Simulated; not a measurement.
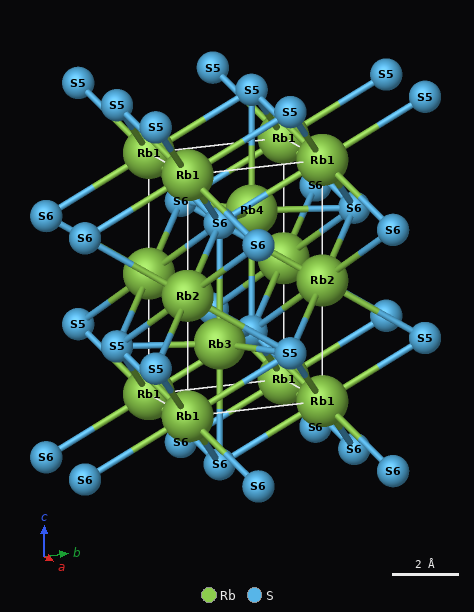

The starting point is solid Rb$_{2}$S (set up in P6_3/mmc). A ball-and-stick model of the cell of the calculation, seen slightly off an axis.

These are results of DFT r2SCAN, scalar-relativistic, plane waves, PAW, not measurements. (plane-wave cutoff 500 eV; k-point mesh 6 × 6 × 4; occupations gaussian; smearing width 0.02 eV; no spin polarisation)

Now this is done to it. The volume is changed by +10.0 %. The cell's shape and the atoms are relaxed at that volume.

Predict the response.

Answer. The volume changes by +10.0 %, with a = b 5.536 → 5.623 Å (+1.6 %), c 7.395 → 7.886 Å (+6.6 %). The atoms keep their places relative to the cell (all moves are under 0.005 Å). Near-neighbour distances before and after: Rb–S 3.694 → 3.798 to 3.943 Å, Rb–S 3.196 → 3.246 Å. The space group stays P6_3/mmc (No. 194). It costs 14.9 meV per atom. The pressure goes from 0.0 to −1.3 GPa. The gap on the k-mesh goes from 2.65 to 2.32 eV.

Drawn alike, the variant:

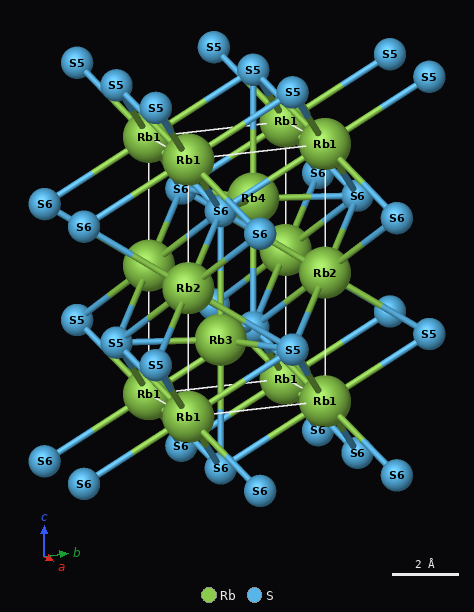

Wall-clock times with 6 atoms in the input: r2SCAN fixed-volume relaxation, 73 s; r2SCAN cell relaxation, 3.4 min. They ran on one thread of Arm Neoverse V1. Each time covers all that its run computed. The hosts were shared, and the program was a development build.
